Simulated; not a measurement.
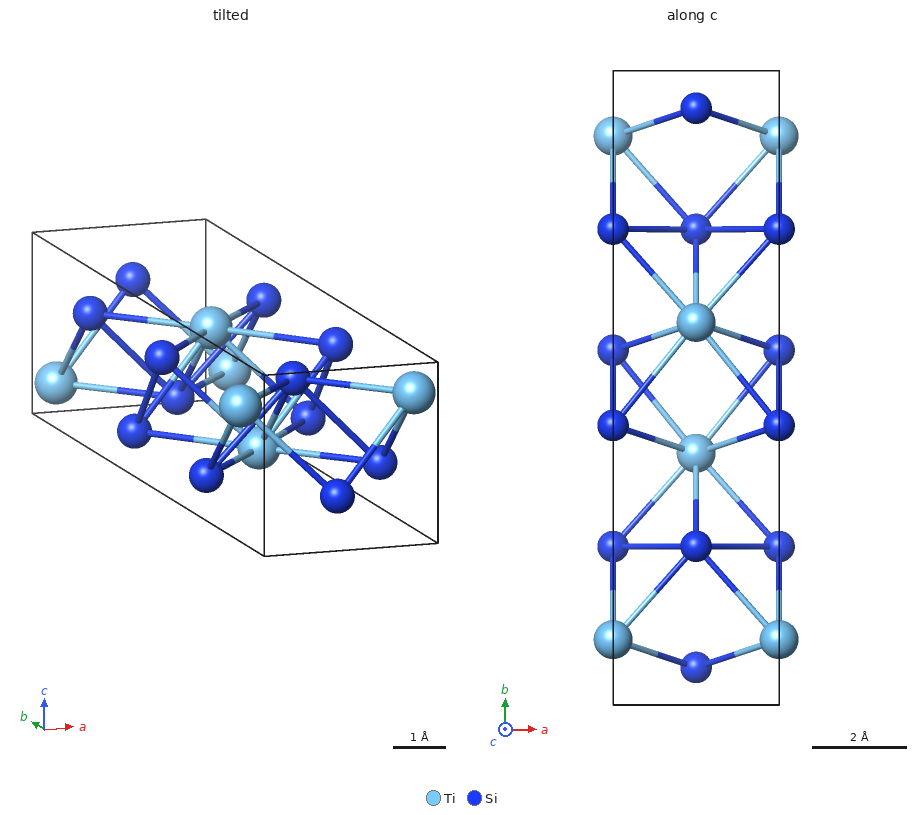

A ball-and-stick rendering, viewed slightly off an axis and along the c axis. The wireframe shows the conventional unit cell. Cell: a = 3.55 Å, b = 13.56 Å, c = 3.58 Å, α = 90.00°, β = 90.00°, γ = 90.00°.

The cell started as a structure listed in the Materials Project. Earlier steps of the study, as a rule a relaxation of our own, may have changed the cell and positions, so they can lie some per cent off the listed ones. It was run through an electronic-structure code as a DFT input.

### What is this?

The solid is TiSi2. The structure has Cmcm (No. 63) symmetry and a base-centred orthorhombic lattice. Content of the cell: 4 Ti, 8 Si (Z = 4). Numbers of contacts at bonding distance: Ti 10 and Si 8. Some metal-metal contacts may not be counted.

Level of theory and settings: unnamed code, DFT PBE, scalar-relativistic, plane waves, PAW, an energy cutoff of 420 eV, k-points about 0.18 Å⁻¹ apart, Gaussian smearing of 0.1 eV, no spin polarisation.

### Does it come out as a metal, or with a gap?

No gap: in this calculation bands cross the Fermi level.

### Give the Bader charge of each element.

Ti +1.16 e; Si -0.72 to -0.44 e.

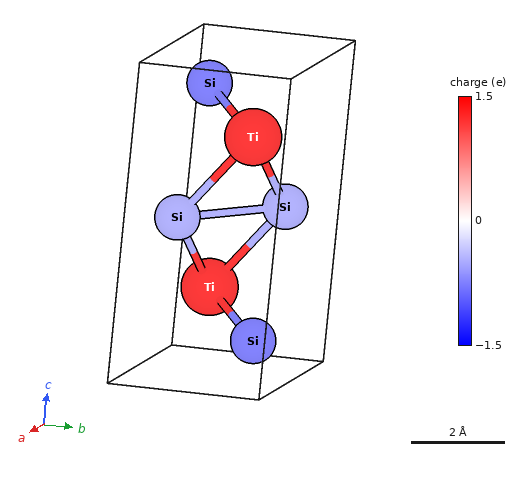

The atoms coloured by those charges. The run's cell of 6 atoms is drawn in a reduced setting, so axes and origin can differ from the first picture.

### Is the structure in equilibrium?

Yes. All forces vanish to within 0.01 eV/Å. The pressure is 0.0 GPa, close to zero.

Cost: a run of the PBE single point behind this (6 atoms in its input) took 2.4 min of wall time on one thread of Arm Neoverse V2, with a peak memory of 1.1 GiB. Launch command: `dft run input.yaml --threads 1 --pin off --max-ram 2560MiB --backend cpu --events-out ev --progress --plain --runs-dir out`. The host was shared, so the time is rough. The program was a development build.
